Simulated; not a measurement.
Cell and atoms:

```
CELL_PARAMETERS angstrom
4.14400 0.00000 0.00000
0.00000 4.14400 0.00000
0.00000 0.00000 4.14400
ATOMIC_POSITIONS crystal
Cr 0.00000 0.00000 0.00000
N 0.50000 0.00000 0.00000
Cr 0.00000 0.50000 0.50000
N 0.50000 0.50000 0.50000
Cr 0.50000 0.00000 0.50000
N 0.00000 0.00000 0.50000
Cr 0.50000 0.50000 0.00000
N 0.00000 0.50000 0.00000
```

Question: Characterise the structure given above.

Answer: Formula: CrN. Space group: Fm-3m (No. 225). Lattice: face-centred cubic. The prototype is rock salt (NaCl type). Content of the cell: 4 Cr, 4 N (Z = 4). The coordination shell of Cr holds six N in an octahedral arrangement at 2.07 Å. N is linked to six Cr in an octahedral arrangement at 2.07 Å. Some metal-metal contacts may not be counted. The bonds build a three-dimensional framework.

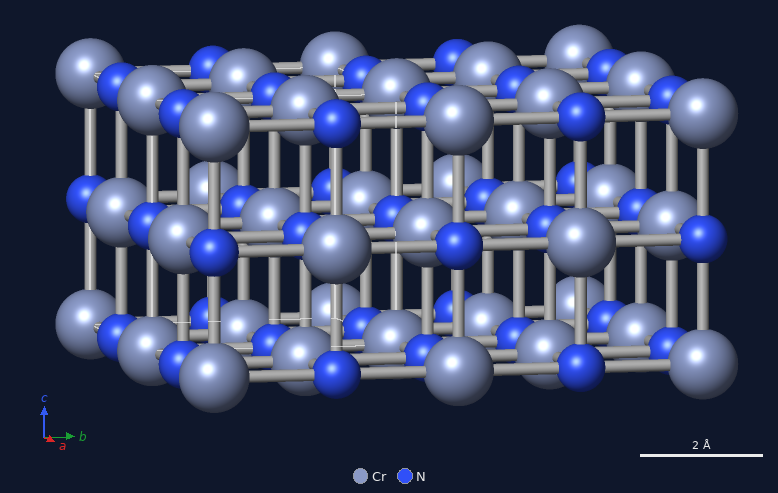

Shown here is a ball-and-stick view of the crystal, taken slightly off an axis. The picture spans 2×2×1 cells, one conventional unit cell being drawn with solid lines.

The structure was taken from a structure as deposited in the Crystallography Open Database. Earlier steps of the study may have refined or changed the cell and positions. The program was used for an electronic-structure calculation on it.

Cost: the PBE single point behind this (2 atoms in its input) took 50 s (wall time) on 4 threads of Arm Neoverse V1, with a peak memory of 0.86 GiB. The command was `dft run input.yaml --threads 4 --pin off --max-ram 9216MiB --backend cpu --events-out ev --progress --plain --runs-dir out`. The host was shared with other jobs. The program was a development build.
